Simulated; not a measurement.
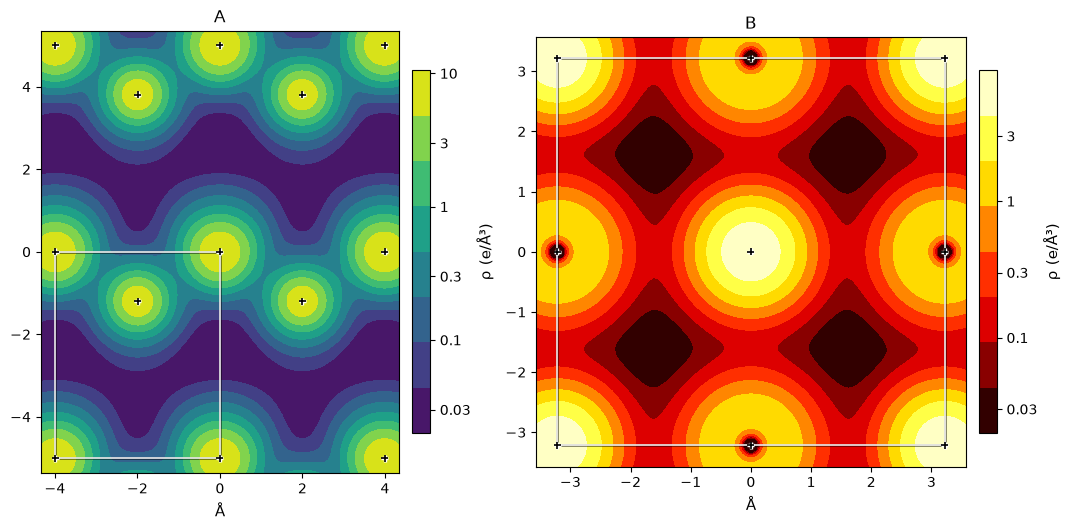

The valence pseudo-density of 2 systems, each on a plane through atoms (crosses mark nuclei in the plane).

Theory: Kohn-Sham DFT of a periodic cell, HSE06 form with a typed share of exact exchange, built-in PAW.

System 1: PbO, the (010) plane of the conventional cell. Space group P4/nmm; not relaxed (largest force 1.2 eV/Å); computed pressure about −4 GPa in this cell.

System 2: TlCl, the (001) plane of the conventional cell. Space group Fm-3m; a cell that goes back to a database of computed crystals (as listed there, or changed since), not necessarily the ambient phase.

```xyz
8
Lattice="6.4391 0.0000 0.0000 0.0000 6.4391 0.0000 0.0000 0.0000 6.4391" Properties=species:S:1:pos:R:3 pbc="T T T"
Tl    0.0000    0.0000    0.0000
Tl    3.2196    3.2196    0.0000
Tl    3.2196    0.0000    3.2196
Tl    0.0000    3.2196    3.2196
Cl    3.2196    0.0000    0.0000
Cl    0.0000    3.2196    0.0000
Cl    0.0000    0.0000    3.2196
Cl    3.2196    3.2196    3.2196
```

**Match each panel to its system.**

Panel A is system 1, PbO: the plane holds Pb and O. Pb–O (2.33 Å): ρ is about 0.44 e/Å³ halfway. Panel B is system 2, TlCl: the plane holds Tl and Cl. Tl–Cl (3.22 Å): the density is about 0.12 e/Å³ at the midpoint.

Of two timed runs behind this (inputs of 2 to 4 atoms), the shorter took 8.3 s of wall time and the longer 18 s, on 2 threads of Arm Neoverse V2 or Intel Xeon 6975P-C (Granite Rapids). Launch command: `dft run input.yaml --threads 2 --pin off --max-ram 5632MiB --backend cpu --events-out ev --progress --plain --runs-dir out`. The hosts were shared, and the program was a development build.
